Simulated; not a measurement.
**Geometry relaxation of Ti₉Cl (part 1 of 2)**

The run: geometry relaxation of Ti₉Cl (slab, 10 atoms in the cell). Method and program: DFT PBE, scalar-relativistic, plane waves, PAW, PAW set soft_1, no spin polarisation.

The structure derives from a Materials Project entry. The input holds or restrains some coordinates.

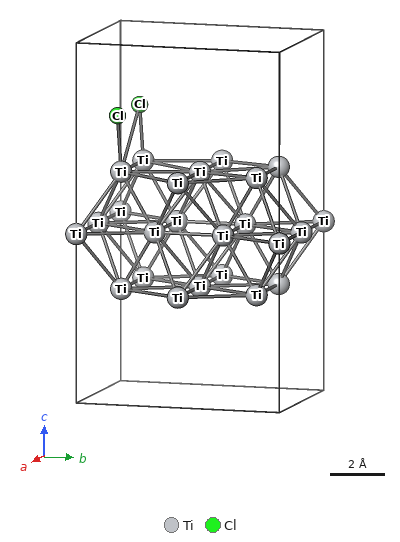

*The structure as given in the input (ball-and-stick view of the 2 × 1 repeat of the cell, with the vacuum cut short, seen slightly off an axis). An atom can appear more than once, as a periodic image.*

**The input**
```yaml
crystal:
  lattice:
    - [2.8319727858, 0.0, 0.0]
    - [0.0, 7.9316622556, 0.0]
    - [0.0, 0.0, 19.9268840658]
  atoms:
    - { symbol: Ti, position: [0.0, 0.5, 0.2007338421] }
    - { symbol: Ti, position: [0.5, 0.1666666667, 0.2007338421] }
    - { symbol: Ti, position: [0.5, 0.8333333333, 0.2007338421] }
    - { symbol: Ti, position: [0.0, 0.0, 0.3122110448] }
    - { symbol: Ti, position: [0.5, 0.6684928825, 0.3108725323] }
    - { symbol: Ti, position: [0.5, 0.3315071175, 0.3108725323] }
    - { symbol: Ti, position: [0.0, 0.5, 0.4177589329] }
    - { symbol: Ti, position: [0.5, 0.1666364339, 0.4228902039] }
    - { symbol: Ti, position: [0.5, 0.8333635661, 0.4228902039] }
    - { symbol: Cl, position: [0.6666666667, 0.1666364339, 0.5326554722] }
basis:
  ecutwfc: 420
kpoints:
  mp_grid: { grid: [9, 4, 1] }
hamiltonian:
  xc: pbe
  pseudopotentials: { kind: paw, paw: { folder: soft_1 } }
scf:
  occupations: { method: gaussian, width: 0.1 }
output:
  forces: true
  eigenvalues: true
  write_density: true
  write_potential: true
  elf: true
  volumetric_format: npy
relax:
  adjacent_minimum: "off"
  f_tol: 0.025
  max_steps: 16
  constraints: [{ sites: [0, 1, 2, 3, 4, 5, 6, 7, 8] }, { sites: [9], fix: xy }]
efield:
  axis: 3
  dipole_correction: true
  ramp_width: 0.04
```

Run on 4 threads of Intel Xeon (Granite Rapids), 32 GiB of memory available, shared host.

Launch command:
```bash
dft run input.yaml --threads 4 --pin off --max-ram 12288MiB --backend cpu --events-out ev --progress --plain --runs-dir out
```

**Log**
```
Engine: dft, x86_64-unknown-linux-gnu
Pseudopotentials: kind: paw
Pseudopotential: Ti, paw, valence charge 12, recommended cutoff 420 eV (normal), [file]
Pseudopotential: Cl, paw, valence charge 7, recommended cutoff 420 eV (normal), [file]
Functional definition: PBE
  parameter kappa = 0.804
  parameter beta = 0.06672455060314922
  exchange = pbe_x(kappa = kappa, mu = beta*pi^2/3)
  correlation = pbe_c(beta = beta)
Crystal: 10 atoms, lattice volume = 447.603 Å³
Basis set: ecut = 420 eV, 8753 PW (Γ), exchange–correlation on 40×108×270 points (8 copies of the dense FFT grid, shifted against one another)
Bands: 69, of which v1, the nominal top of the filled ones, is band 58 counted from 1 (57 counted from 0)
Symmetry: 1 space group operations
Space group: P1 (ITA 1), of the structure as read, at distance tolerance 7.6e-5 Å
k-points: 19 of 36 (time reversal used)
Non-local potential: Ti, projectors of the file, l = 0: 3, l = 1: 2, l = 2: 3, l = 3: 1
Non-local potential: Cl, projectors of the file, l = 0: 2, l = 1: 2, l = 2: 1
PAW form: soft (Blöchl's): semilocal exchange-correlation on the pseudo side does not see the compensation charge
PAW one-centre angular grid: Ti, 590 points (default); XC on 64 Gauss nodes
PAW one-centre angular grid: Cl, 110 points (default); XC on 64 Gauss nodes
Initial density: superposition of atomic densities (neutral atoms: chi_scale 0, normalization atom)
Initial wavefunctions: pseudopotential atomic-orbital guess
Functional: x = pbe(κ = 0.804, μ = 0.2195149727645171), c = pbe(β = 0.06672455060314922)
SCF iter   1: F=—  HF=-23582.485412 eV  |F-HF|=—  |Δ(HF+E_count)|=         —  Δρ=5.89e-2  dr2=1.23e2  ethr=3.10e-3  p=-0.000 e·Å  D=-4.76e-8 V/Å  ΔV_dip=0.00 eV  dr2_dipole=1.24e-2  V_vac-E_F(+/−)=7.96/7.96 eV  ⟨swp⟩=10.9  Hψ=6496  notcnv=0
efield: sawtooth ramp at fractional position 0.8467 (placed from the atoms, in the widest stretch of the axis that holds none; the zero of the levels goes with the place), width 0.0400; the density the first Hamiltonian is built on has a dipole p = -0.000 e·Å; the dipole correction subtracts the counter field D = -4.76e-8 V/Å, which shifts the + side's vacuum level by +0.00 eV against the − side's; the planar-averaged density in the ramp window peaks in size at 8.4e-7 e/Å³
preconditioner: auto → LDOS  [metal: Δε(μ)=0.003 eV  Ē_g=3.437 eV  σ=0.100 eV  W_gap=0.02  n_scr=56 (ndim 8)  ℏωp=11.5 eV  f_vac=0.520  D(μ)=15.01/eV (n_scr^D=110)  β→1.0]
SCF iter   2: F=—  HF=-23577.541561 eV  |F-HF|=—  |Δ(HF+E_count)|=    4.94e0  Δρ=4.43e-2  dr2=6.72e1  ethr=3.10e-3  p=-0.145 e·Å  D=-5.85e-2 V/Å  ΔV_dip=1.17 eV  dr2_dipole=2.46e0  V_vac-E_F(+/−)=3.18/2.02 eV  ⟨swp⟩=7.3  Hψ=4402  notcnv=0  defer=47
SCF iter   3: F=—  HF=-23572.835479 eV  |F-HF|=—  |Δ(HF+E_count)|=    4.71e0  Δρ=9.90e-3  dr2=8.43e-1  ethr=3.10e-3  p=-0.024 e·Å  D=-9.74e-3 V/Å  ΔV_dip=0.19 eV  dr2_dipole=5.16e-3  V_vac-E_F(+/−)=5.04/4.84 eV  ⟨swp⟩=4.3  Hψ=3355  notcnv=0  defer=41
SCF iter   4: F=—  HF=-23572.852922 eV  |F-HF|=—  |Δ(HF+E_count)|=   1.74e-2  Δρ=3.97e-3  dr2=1.42e-1  ethr=7.33e-4  p=-0.026 e·Å  D=-1.04e-2 V/Å  ΔV_dip=0.21 eV  dr2_dipole=4.15e-3  V_vac-E_F(+/−)=4.75/4.55 eV  ⟨swp⟩=3.1  Hψ=1971  notcnv=0  defer=43
SCF iter   5: F=—  HF=-23572.862609 eV  |F-HF|=—  |Δ(HF+E_count)|=   9.69e-3  Δρ=2.11e-3  dr2=4.04e-2  ethr=1.23e-4  p=-0.028 e·Å  D=-1.11e-2 V/Å  ΔV_dip=0.22 eV  dr2_dipole=1.04e-3  V_vac-E_F(+/−)=4.66/4.44 eV  ⟨swp⟩=2.3  Hψ=1886  notcnv=0  defer=39
SCF iter   6: F=—  HF=-23572.862396 eV  |F-HF|=—  |Δ(HF+E_count)|=   2.14e-4  Δρ=8.33e-4  dr2=6.68e-3  ethr=3.51e-5  p=-0.028 e·Å  D=-1.11e-2 V/Å  ΔV_dip=0.22 eV  dr2_dipole=1.45e-4  V_vac-E_F(+/−)=4.64/4.42 eV  ⟨swp⟩=2.7  Hψ=1787  notcnv=0  defer=33
SCF iter   7: F=—  HF=-23572.863412 eV  |F-HF|=—  |Δ(HF+E_count)|=   1.02e-3  Δρ=2.98e-4  dr2=1.28e-3  ethr=5.81e-6  p=-0.029 e·Å  D=-1.16e-2 V/Å  ΔV_dip=0.23 eV  dr2_dipole=1.69e-4  V_vac-E_F(+/−)=4.64/4.41 eV  ⟨swp⟩=2.6  Hψ=1768  notcnv=0  defer=33
SCF iter   8: F=—  HF=-23572.863630 eV  |F-HF|=—  |Δ(HF+E_count)|=   2.19e-4  Δρ=1.61e-4  dr2=3.18e-4  ethr=1.11e-6  p=-0.030 e·Å  D=-1.22e-2 V/Å  ΔV_dip=0.24 eV  dr2_dipole=5.21e-10  V_vac-E_F(+/−)=4.64/4.39 eV  ⟨swp⟩=2.1  Hψ=1697  notcnv=0  defer=31
SCF iter   9: F=—  HF=-23572.863654 eV  |F-HF|=—  |Δ(HF+E_count)|=   2.38e-5  Δρ=5.33e-5  dr2=4.12e-5  ethr=2.77e-7  p=-0.031 e·Å  D=-1.25e-2 V/Å  ΔV_dip=0.25 eV  dr2_dipole=5.10e-6  V_vac-E_F(+/−)=4.63/4.38 eV  ⟨swp⟩=2.0  Hψ=1607  notcnv=0  defer=31
SCF iter  10: F=-23572.863661 eV  HF=-23572.863663 eV  |F-HF|=1.36e-6  |Δ(HF+E_count)|=   8.50e-6  Δρ=2.98e-5  dr2=9.12e-6  ethr=1.36e-8  p=-0.031 e·Å  D=-1.26e-2 V/Å  ΔV_dip=0.25 eV  dr2_dipole=2.30e-7  V_vac-E_F(+/−)=4.63/4.38 eV  ⟨swp⟩=33.6  Hψ=14893  notcnv=0
SCF 1 converged in 10 iterations: F = -23572.863661 eV  dr2 = 9.12e-6
  greatest PAW one-centre occupation: 0.999 electrons in one spin orbital (limit 2), on the Ti atom at site 3 (counted from 0), in its partial waves of l = 0
relax step   1: F+E_penalty+E_count = -23572.86366136 eV  Δ(F+E_penalty+E_count) = +0.000e0 eV  max|allowed force component| = 1.016e-1 eV/Å  Δτ_max = 0.0000 Å  (10 SCF iters, dr2 threshold 1.56e-5 eV, accepted)
Initial density: handed on by an earlier stage of this run
Initial wavefunctions: those handed on with the density
iter 1 solved again at ethr=5.16e-7 eV; its pass at ethr=3.10e-3 eV (dr2=5.94e-4 eV) is discarded
SCF iter   1: F=—  HF=-23572.863750 eV  |F-HF|=—  |Δ(HF+E_count)|=         —  Δρ=1.98e-4  dr2=6.14e-4  ethr=5.16e-7  p=-0.031 e·Å  D=-1.26e-2 V/Å  ΔV_dip=0.25 eV  dr2_dipole=1.18e-4  V_vac-E_F(+/−)=4.63/4.38 eV  ⟨swp⟩=2.0  Hψ=3305  notcnv=0
efield: sawtooth ramp at fractional position 0.8467 (handed on by an earlier solve), width 0.0400; the density the first Hamiltonian is built on has a dipole p = -0.031 e·Å; the dipole correction subtracts the counter field D = -1.26e-2 V/Å, which shifts the + side's vacuum level by +0.25 eV against the − side's; the planar-averaged density in the ramp window peaks in size at 9.9e-6 e/Å³
preconditioner: auto → LDOS  [metal: Δε(μ)=0.015 eV  Ē_g=3.169 eV  σ=0.100 eV  W_gap=0.09  n_scr=56 (ndim 8)  ℏωp=11.5 eV  f_vac=0.534  D(μ)=14.01/eV (n_scr^D=90)  β→1.0]
SCF iter   2: F=—  HF=-23572.864106 eV  |F-HF|=—  |Δ(HF+E_count)|=   3.56e-4  Δρ=1.29e-4  dr2=1.57e-4  ethr=5.16e-7  p=-0.034 e·Å  D=-1.38e-2 V/Å  ΔV_dip=0.28 eV  dr2_dipole=1.10e-6  V_vac-E_F(+/−)=4.66/4.38 eV  ⟨swp⟩=3.0  Hψ=1738  notcnv=0
SCF iter   3: F=—  HF=-23572.864075 eV  |F-HF|=—  |Δ(HF+E_count)|=   3.12e-5  Δρ=4.81e-5  dr2=2.59e-5  ethr=1.36e-7  p=-0.033 e·Å  D=-1.35e-2 V/Å  ΔV_dip=0.27 eV  dr2_dipole=4.48e-9  V_vac-E_F(+/−)=4.65/4.38 eV  ⟨swp⟩=3.0  Hψ=1954  notcnv=0
SCF iter   4: F=—  HF=-23572.864071 eV  |F-HF|=—  |Δ(HF+E_count)|=   3.66e-6  Δρ=1.21e-5  dr2=2.70e-6  ethr=2.25e-8  p=-0.034 e·Å  D=-1.36e-2 V/Å  ΔV_dip=0.27 eV  dr2_dipole=9.71e-8  V_vac-E_F(+/−)=4.65/4.38 eV  ⟨swp⟩=2.7  Hψ=1854  notcnv=0
SCF iter   5: F=—  HF=-23572.864072 eV  |F-HF|=—  |Δ(HF+E_count)|=   2.26e-7  Δρ=8.01e-6  dr2=8.11e-7  ethr=5.61e-10  p=-0.034 e·Å  D=-1.37e-2 V/Å  ΔV_dip=0.27 eV  dr2_dipole=6.64e-8  V_vac-E_F(+/−)=4.65/4.38 eV  ⟨swp⟩=19.6  Hψ=11415  notcnv=0
SCF iter   6: F=-23572.864072 eV  HF=-23572.864072 eV  |F-HF|=3.15e-8  |Δ(HF+E_count)|=   5.41e-8  Δρ=2.62e-6  dr2=8.11e-8  ethr=5.61e-10  p=-0.034 e·Å  D=-1.37e-2 V/Å  ΔV_dip=0.27 eV  dr2_dipole=1.36e-9  V_vac-E_F(+/−)=4.65/4.38 eV  ⟨swp⟩=12.2  Hψ=9440  notcnv=0
SCF 2 converged in 6 iterations: F = -23572.864072 eV  dr2 = 8.11e-8
relax step   2: F+E_penalty+E_count = -23572.86407168 eV  Δ(F+E_penalty+E_count) = -4.103e-4 eV  max|allowed force component| = 2.222e-2 eV/Å  Δτ_max = 0.0066 Å  (6 SCF iters, dr2 threshold 6.45e-7 eV, accepted)
iter 1 solved again at ethr=8.11e-11 eV; its pass at ethr=3.10e-3 eV (dr2=9.33e-8 eV) is discarded
SCF iter   1: F=—  HF=-23572.863647 eV  |F-HF|=—  |Δ(HF+E_count)|=         —  Δρ=3.15e-6  dr2=9.37e-8  ethr=8.11e-11  p=-0.034 e·Å  D=-1.37e-2 V/Å  ΔV_dip=0.27 eV  dr2_dipole=1.90e-9  V_vac-E_F(+/−)=4.65/4.38 eV  ⟨swp⟩=1.6  Hψ=3214  notcnv=0
efield: sawtooth ramp at fractional position 0.8467 (handed on by an earlier solve), width 0.0400; the density the first Hamiltonian is built on has a dipole p = -0.034 e·Å; the dipole correction subtracts the counter field D = -1.37e-2 V/Å, which shifts the + side's vacuum level by +0.27 eV against the − side's; the planar-averaged density in the ramp window peaks in size at 9.8e-6 e/Å³
preconditioner: auto → LDOS  [metal: Δε(μ)=0.015 eV  Ē_g=3.166 eV  σ=0.100 eV  W_gap=0.08  n_scr=56 (ndim 8)  ℏωp=11.5 eV  f_vac=0.534  D(μ)=14.01/eV (n_scr^D=90)  β→1.0]
SCF iter   2: F=—  HF=-23572.864072 eV  |F-HF|=—  |Δ(HF+E_count)|=   4.24e-4  Δρ=3.72e-6  dr2=1.31e-7  ethr=8.11e-11  p=-0.034 e·Å  D=-1.37e-2 V/Å  ΔV_dip=0.27 eV  dr2_dipole=8.29e-10  V_vac-E_F(+/−)=4.65/4.38 eV  ⟨swp⟩=13.5  Hψ=10260  notcnv=0
SCF iter   3: F=-23572.864072 eV  HF=-23572.864072 eV  |F-HF|=2.39e-9  |Δ(HF+E_count)|=   2.38e-9  Δρ=1.17e-6  dr2=9.36e-9  ethr=8.11e-11  p=-0.034 e·Å  D=-1.37e-2 V/Å  ΔV_dip=0.27 eV  dr2_dipole=3.46e-14  V_vac-E_F(+/−)=4.65/4.38 eV  ⟨swp⟩=9.4  Hψ=8788  notcnv=0
SCF 3 converged in 3 iterations: F = -23572.864072 eV  dr2 = 9.36e-9
relax step   3: F+E_penalty+E_count = -23572.86407174 eV  Δ(F+E_penalty+E_count) = -5.487e-8 eV  max|allowed force component| = 2.217e-2 eV/Å  Δτ_max = 0.0000 Å  (3 SCF iters, accepted)
```

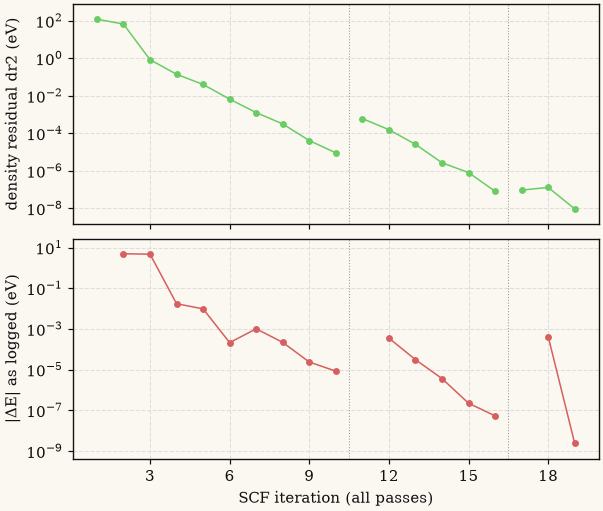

*Convergence of the self-consistent field: density residual dr2 and size of the energy change against the SCF iteration. The dotted lines part the SCF passes of the relaxation: geometry steps, rejected trials and re-solves on a re-selected basis.*

The passes take 10, 6 and 3 iterations.

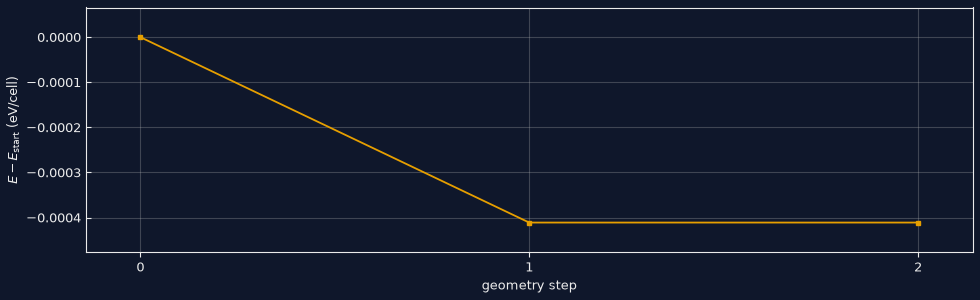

*Progress of the restrained relaxation, step by step (the first geometry is step 0 here and step 1 in the log).*

Cl10 moves most: 0.007 Å. Ti stays in place. The lattice vectors keep their values. Among the contacts that change: Ti8–Cl10 2.238 → 2.244 Å. Over 2 geometry steps the energy falls by 0.4 meV per cell of the calculation. The largest force component left free by the constraints goes from 0.1 to 0.022 eV/Å. (Atoms are counted from 1 in the order of the input.)
